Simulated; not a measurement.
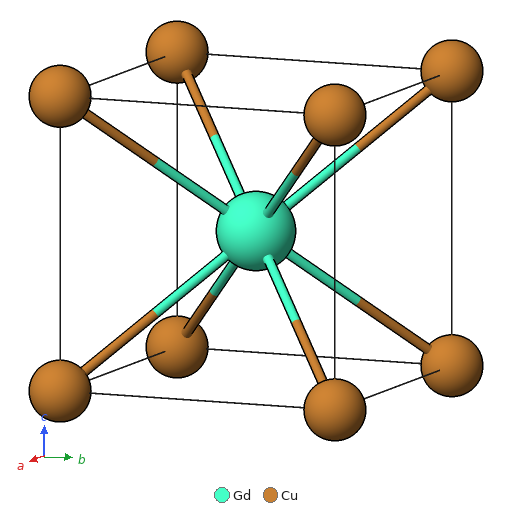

System: GdCu, space group Pm-3m (No. 221). The picture shows the conventional cell.

Structure:
```yaml
crystal:
  lattice:
    - [3.50200, 0.00000, 0.00000]
    - [0.00000, 3.50200, 0.00000]
    - [0.00000, 0.00000, 3.50200]
  atoms:
    - { symbol: Gd, position: [0.50000, 0.50000, 0.50000] }
    - { symbol: Cu, position: [0.00000, 0.00000, 0.00000] }
```

Input of one of the runs behind the figure:
```
crystal:
  lattice:
    - [3.502, 0.0, 0.0]
    - [0.0, 3.502, 0.0]
    - [0.0, 0.0, 3.502]
  atoms:
    - { symbol: Gd, position: [0.5, 0.5, 0.5], spin: 7.0 }
    - { symbol: Cu, position: [0.0, 0.0, 0.0] }
magnetization:
  spin_polarized: true
kpoints:
  mp_grid: { grid: [9, 9, 9] }
  band_path:
    path:
      - [0.0, 0.0, 0.0]
      - [0.0, 0.5, 0.0]
      - [0.5, 0.5, 0.0]
      - [0.0, 0.0, 0.0]
      - [0.5, 0.5, 0.5]
      - [0.0, 0.5, 0.0]
      - [0.5, 0.5, 0.5]
      - [0.5, 0.5, 0.0]
    npoints: 8
scf:
  occupations: { method: fermi_dirac, width: 0.05 }
hamiltonian:
  xc: pbe
  pseudopotentials: { kind: paw }
output:
  forces: true
  stress: true
  eigenvalues: true
  efg: { contact_densities: true }
  populations: true
  bader: true
  dos: { projected: true, de: 0.2, e_range: [-14, 8] }
```

Computed with an electronic-structure code: periodic Kohn-Sham DFT of a crystal at fixed atoms, scaled to the stated factor times the given cell; pressure positive in compression. Level: PBE, collinear spin. The state reached is ferromagnetic.

method frozen-core PAW; relativity scalar; k mesh 9×9×9; occupations Fermi–Dirac; smearing width 0.05 eV; wave cutoff 420 eV; PAW set soft_2.

V(given) is 21.47 Å³/atom.

Describe the result: the pressure and cell moment against V/V(given). The V/V(given) takes the values 0.96, 0.98, 1.00, 1.02, 1.04.

The pressure falls from 3.454 GPa at V/V(given) 0.96 to −1.877 GPa at 1.04, and changes sign near 1.01. The cell moment stays at about 7.066 μB. The volume at zero pressure from a fit of the pressures is 21.6 Å³/atom. The bulk modulus from that fit is 64.2 GPa.

```csv
V/V(given),pressure (GPa),cell moment (μB)
0.96,3.454,7.068
0.98,1.907,7.066
1.00,0.513,7.065
1.02,-0.744,7.065
1.04,-1.877,7.067
```

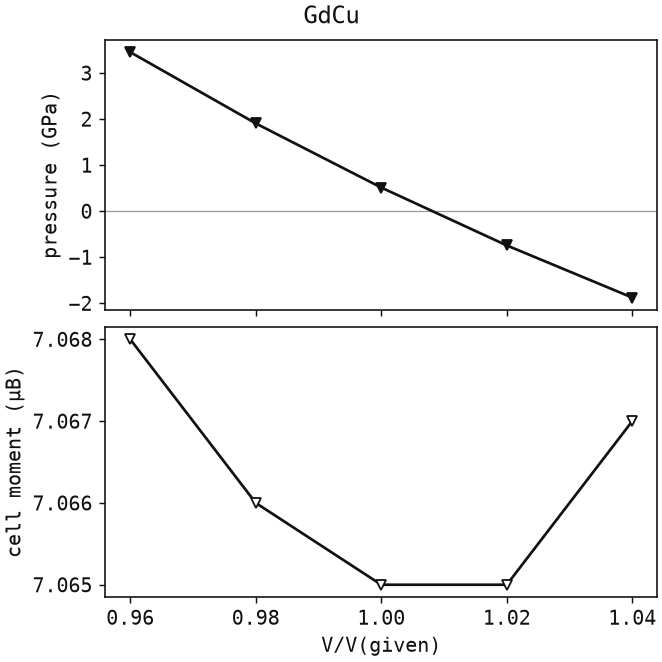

Caveats: no spin-orbit coupling on heavy atoms; open f shell, the state may not be the lowest.

Cost: 5 timed runs behind this (inputs of 2 atoms) took 10 to 17 s of wall time each (median 11 s), on one thread (processor not recorded). The program was a development build.
